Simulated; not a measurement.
# What a change does: geometry relaxation on YAs

System: YAs (Fm-3m, 2 atoms in the cell).
Method of the first run: DFT, PBE, all-electron LAPW, scalar-relativistic, no spin polarisation.

The structure derives from an entry of the Crystallography Open Database. Text and figures count atoms from 1; the logs count them from 0 in places.

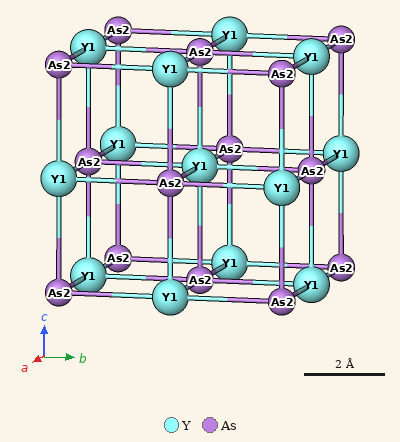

The starting structure (ball-and-stick view of the cell 4 times as large as that of the calculation, set on its symmetry axes, seen slightly off an axis; atoms are numbered from 1 in the order of the input). Near neighbours in the crystal (not all of them lie inside the picture): Y has 6 As at 2.90 Å; As has 6 Y at 2.90 Å.

**Input file, the first run**
```yaml
crystal:
  lattice:
    - [0.0, 2.905, 2.905]
    - [2.905, 0.0, 2.905]
    - [2.905, 2.905, 0.0]
  atoms:
    - { symbol: "Y", position: [0.5, 0.5, 0.5] }
    - { symbol: As, position: [0.0, 0.0, 0.0] }
kpoints:
  mp_grid: { grid: [10, 10, 10] }
scf:
  occupations: { method: fermi_dirac, width: 0.05 }
hamiltonian:
  xc: pbe
  pseudopotentials: { kind: all_electron, lapw: { basis_error: 0.001 } }
output:
  forces: true
  stress: true
relax:
  f_tol: 0.005
  max_steps: 80
  cell: {}
```

Launched with:
```bash
dft run input.yaml --threads 1 --pin off --max-ram 2048MiB --backend cpu --events-out ev --progress --plain --runs-dir out
```

Hardware: 1 thread of Arm Neoverse V1, 24 GiB of memory available, shared host.

**Output, shortened to warnings, some set-up lines, iterations and results (the first run)**
```
Basis set: ecut = 210.53975680709905 eV, 331 PW (Γ), exchange–correlation at level 2
Symmetry: 48 space group operations
k-points: 47 of 1000
Initial density: superposition of atomic densities (chi_scale 0.1, normalization cell, long waves kept (reshape's long-wave potential 0.00 eV rms))
[...]
SCF iter   1: F=—  HF=-153646.656133 eV  |F-HF|=—  |Δ(HF+E_count)|=         —  Δρ=3.14e-2  dr2=1.02e0  ethr=1.97e-3  ⟨swp⟩=2.0  Hψ=9192  notcnv=0
SCF iter   2: F=—  HF=-153646.403168 eV  |F-HF|=—  |Δ(HF+E_count)|=   2.53e-1  Δρ=6.67e-3  dr2=1.63e-2  ethr=3.13e-5  ⟨swp⟩=2.0  Hψ=7820  notcnv=0
SCF iter   3: F=—  HF=-153646.381153 eV  |F-HF|=—  |Δ(HF+E_count)|=         —  Δρ=4.97e-3  dr2=1.82e-2  ethr=3.13e-5  ⟨swp⟩=2.8  Hψ=4872  notcnv=0
SCF iter   4: F=—  HF=-153646.383713 eV  |F-HF|=—  |Δ(HF+E_count)|=   2.56e-3  Δρ=1.72e-3  dr2=1.94e-3  ethr=3.13e-5  ⟨swp⟩=2.0  Hψ=4512  notcnv=0
SCF iter   5: F=—  HF=-153646.383734 eV  |F-HF|=—  |Δ(HF+E_count)|=   2.19e-5  Δρ=2.79e-4  dr2=3.42e-5  ethr=3.74e-6  ⟨swp⟩=2.0  Hψ=4517  notcnv=0
[... 18 lines ...]
relax step   3: F+E_penalty+E_count = -153646.38452754 eV  Δ(F+E_penalty+E_count) = -7.690e-4 eV  max|allowed force component| = 3.123e-31 eV/Å  Δτ_max = 0.0000 Å  P = -0.008 …
SCF iter   1: F=—  HF=-153646.384528 eV  |F-HF|=—  |Δ(HF+E_count)|=         —  Δρ=5.79e-6  dr2=2.64e-8  ethr=5.07e-11  ⟨swp⟩=4.5  Hψ=7589  notcnv=0
SCF iter   2: F=-153646.384527 eV  HF=-153646.384527 eV  |F-HF|=5.65e-9  |Δ(HF+E_count)|=   8.08e-7  Δρ=4.64e-6  dr2=1.80e-8  ethr=5.07e-11  ⟨swp⟩=2.0  Hψ=4517  notcnv=0
SCF 4 converged in 2 iterations: F = -153646.384527 eV  dr2 = 1.80e-8
relax step   4: F+E_penalty+E_count = -153646.38452732 eV  Δ(F+E_penalty+E_count) = +2.283e-7 eV  max|allowed force component| = 4.232e-31 eV/Å  Δτ_max = 0.0000 Å  P = -0.008 …
basis re-selected at this cell: Δ(F+E_penalty+E_count) = +2.283e-7 eV, ΔP = -0.000 GPa vs the last step (what re-selecting the basis moved, after the strain that the cell walked since its last selection, with what the two solves' SCF thresholds leave and, on support functions, any second-order …
SCF converged after 2 iterations
Free energy (F): -153646.384527 eV
Harris-Foulkes:  -153646.384527 eV  (|F-HF|=5.65e-9)
Internal energy: -153646.382596 eV  (E = F + TS)
E sigma→0 (E₀):  -153646.383561 eV
Entropy (-TS):   -0.001932 eV (-0.966 meV/atom)
Fermi energy:    11.723528 eV
--- Per-component energies (eV) ---
  E_band       = -4986.311556
  E_kinetic    = 157899.133294
  E_xc         = -5268.772951
  E_electrostatic = -306276.742939  (all electrons and nuclei)
  E_smearing   = -0.001932  (= −TS)
  E_closure    = 0.000000  (closes the sum)
  E_atoms      = -153633.990813  (free atoms, spherical and without spin; not in F)
  Σ components = -153646.384527   (vs F -153646.384527, Δ=0.00e0)
  Basis errors (estimates in eV, not in F): energy 3.4e-4 per atom: plane waves 2.9e-4 (1.6e-4 summed), levels above the bands 3.8e-34, relativity 4.4e-8, radial functions 4.9e-5, core shells 2.7e-13; eigenvalues (radial functions only) 7.3e-7; not estimated: angular momenta, meshes, grids; target …
--- Forces (eV/Å), atoms counted from 1 ---
  atom   1  Y      0.00000000    -0.00000000     0.00000000
  atom   2  As    -0.00000000    -0.00000000    -0.00000000
  max |Σ_I F_I| component: 3.04e-31 eV/Å
--- Stress (GPa, compression-positive) ---
       -0.007991      -0.000000      -0.000000
       -0.000000      -0.007991      -0.000000
       -0.000000      -0.000000      -0.007991
  P = ⅓ Tr σ = -0.0080 GPa (-0.080 kbar)
--- Relaxed structure (3 steps of the walk, 2 accepted, 1 SCFs on fresh bases) ---
  F+E_penalty+E_count = -153646.38452732 eV   max|allowed force component| = 4.232e-31 eV/Å   (the final SCF, on the basis selected at the relaxed cell)
  cell:  # Å, volume = 49.4331 Å³
    - [5.350140634540369e-34, 2.912924840250696, 2.912924840250696]
    - [2.912924840250696, -1.019074406579118e-34, 2.912924840250696]
    - [2.912924840250696, 2.912924840250696, 2.547686016447792e-35]
  atoms:
    - { symbol: Y, position: [0.5, 0.5, 0.5] }
[...]
```

The input of the second run differs as follows (lines with − go, lines with + come):
```diff
+  hubbard: { sites: [{ species: "Y", l: d, u_eff: 5.0 }], double_counting: amf }
```

What does this change do to the results?

The total energies belong to different models, so their difference says nothing on which is more stable or more accurate. The volume per atom goes from 24.72 to 24.75 Å³. The number of SCF iterations is the same.

**Output, shortened to warnings, some set-up lines, iterations and results (the second run)**
```
Basis set: ecut = 210.53975680709905 eV, 331 PW (Γ), exchange–correlation at level 2
Symmetry: 48 space group operations
k-points: 47 of 1000
Initial density: superposition of atomic densities (chi_scale 0.1, normalization cell, long waves kept (reshape's long-wave potential 0.00 eV rms))
[...]
SCF iter   1: F=—  HF=-153646.656129 eV  |F-HF|=—  |Δ(HF+E_count)|=         —  Δρ=3.14e-2  dr2=1.02e0  ethr=1.97e-3  ⟨swp⟩=2.0  Hψ=9192  notcnv=0
SCF iter   2: F=—  HF=-153646.484991 eV  |F-HF|=—  |Δ(HF+E_count)|=   1.71e-1  Δρ=7.47e-3  dr2=2.05e-2  ethr=3.94e-5  ⟨swp⟩=2.0  Hψ=7826  notcnv=0
SCF iter   3: F=—  HF=-153646.498822 eV  |F-HF|=—  |Δ(HF+E_count)|=   1.38e-2  Δρ=5.64e-3  dr2=2.36e-2  ethr=3.94e-5  ⟨swp⟩=2.9  Hψ=4881  notcnv=0
SCF iter   4: F=—  HF=-153646.523837 eV  |F-HF|=—  |Δ(HF+E_count)|=         —  Δρ=1.97e-3  dr2=2.08e-3  ethr=3.94e-5  ⟨swp⟩=2.0  Hψ=4511  notcnv=0
SCF iter   5: F=—  HF=-153646.525988 eV  |F-HF|=—  |Δ(HF+E_count)|=   2.15e-3  Δρ=6.46e-4  dr2=2.03e-4  ethr=4.00e-6  ⟨swp⟩=2.1  Hψ=4520  notcnv=0
[... 18 lines ...]
relax step   3: F+E_penalty+E_count = -153646.52789652 eV  Δ(F+E_penalty+E_count) = -1.048e-3 eV  max|allowed force component| = 4.520e-31 eV/Å  Δτ_max = 0.0000 Å  P = -0.011 …
SCF iter   1: F=—  HF=-153646.527896 eV  |F-HF|=—  |Δ(HF+E_count)|=         —  Δρ=2.38e-6  dr2=1.77e-9  ethr=4.82e-10  ⟨swp⟩=5.6  Hψ=9233  notcnv=0
SCF iter   2: F=-153646.527896 eV  HF=-153646.527896 eV  |F-HF|=2.91e-9  |Δ(HF+E_count)|=   5.85e-9  Δρ=1.41e-6  dr2=6.51e-10  ethr=7.65e-12 (applied; sched 3.40e-12)  …
SCF 4 converged in 2 iterations: F = -153646.527896 eV  dr2 = 6.51e-10
relax step   4: F+E_penalty+E_count = -153646.52789624 eV  Δ(F+E_penalty+E_count) = +2.808e-7 eV  max|allowed force component| = 5.259e-31 eV/Å  Δτ_max = 0.0000 Å  P = -0.011 …
basis re-selected at this cell: Δ(F+E_penalty+E_count) = +2.808e-7 eV, ΔP = -0.000 GPa vs the last step (what re-selecting the basis moved, after the strain that the cell walked since its last selection, with what the two solves' SCF thresholds leave and, on support functions, any second-order …
SCF converged after 2 iterations
Free energy (F): -153646.527896 eV
Harris-Foulkes:  -153646.527896 eV  (|F-HF|=2.91e-9)
Internal energy: -153646.526666 eV  (E = F + TS)
E sigma→0 (E₀):  -153646.527281 eV
Entropy (-TS):   -0.001230 eV (-0.615 meV/atom)
Fermi energy:    11.825179 eV
--- Per-component energies (eV) ---
  E_band       = -4984.760823
  E_kinetic    = 157899.162376
  E_xc         = -5268.927545
  E_hubbard    = -0.195774  (on-site DFT+U / exact-exchange correction)
  E_vhub       = -0.391380  (the Hubbard potential's part of the band-sum identity)
  E_electrostatic = -306276.565723  (all electrons and nuclei)
  E_smearing   = -0.001230  (= −TS)
  E_closure    = 0.000000  (closes the sum)
  E_atoms      = -153633.990813  (free atoms, spherical and without spin; not in F)
  Σ components = -153646.527896   (vs F -153646.527896, Δ=0.00e0)
  Basis errors (estimates in eV, not in F): energy 3.4e-4 per atom: plane waves 2.9e-4 (1.6e-4 summed), levels above the bands 3.4e-33, relativity 4.4e-8, radial functions 5.2e-5, core shells 5.6e-13; eigenvalues (radial functions only) 7.2e-7; not estimated: angular momenta, meshes, grids; target …
DFT+U double counting: amf (around mean field; hamiltonian.hubbard.double_counting)
--- Forces (eV/Å), atoms counted from 1 ---
  atom   1  Y      0.00000000    -0.00000000     0.00000000
  atom   2  As    -0.00000000     0.00000000     0.00000000
  max |Σ_I F_I| component: 5.79e-31 eV/Å
--- Stress (GPa, compression-positive) ---
       -0.010714      -0.000000      -0.000000
       -0.000000      -0.010714      -0.000000
       -0.000000      -0.000000      -0.010714
  P = ⅓ Tr σ = -0.0107 GPa (-0.107 kbar)
Occupation matrices written to [file]
--- Relaxed structure (3 steps of the walk, 2 accepted, 1 SCFs on fresh bases) ---
  F+E_penalty+E_count = -153646.52789624 eV   max|allowed force component| = 5.259e-31 eV/Å   (the final SCF, on the basis selected at the relaxed cell)
  cell:  # Å, volume = 49.5020 Å³
    - [3.821529024671693e-35, 2.9142783565409895, 2.9142783565409895]
[...]
```

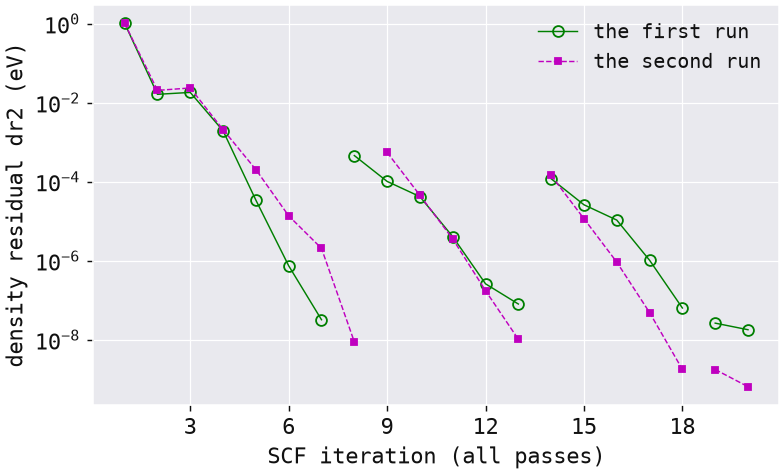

Convergence of the two runs: density residual dr2 against the SCF iteration. A break in a curve parts two SCF passes. The first run takes 20 iterations in all, and the second run takes 20.

**The two runs side by side**

| quantity | the first run | the second run |
| --- | --- | --- |
| outcome | converged | converged |
| free energy per atom (eV) | −76823.1923 | −76823.2639 |
| energy per atom, smearing taken to zero (eV) | −76823.1918 | −76823.2636 |
| pressure (GPa) | −0.01 | −0.01 |
| volume per atom (Å³) | 24.72 | 24.75 |
| largest force (eV/Å) | 0.000 | 0.000 |
| SCF iterations | 20 | 20 |
| irreducible k-points | 47 | 47 |
| wall time (shared host) | 29 s | 38 s |
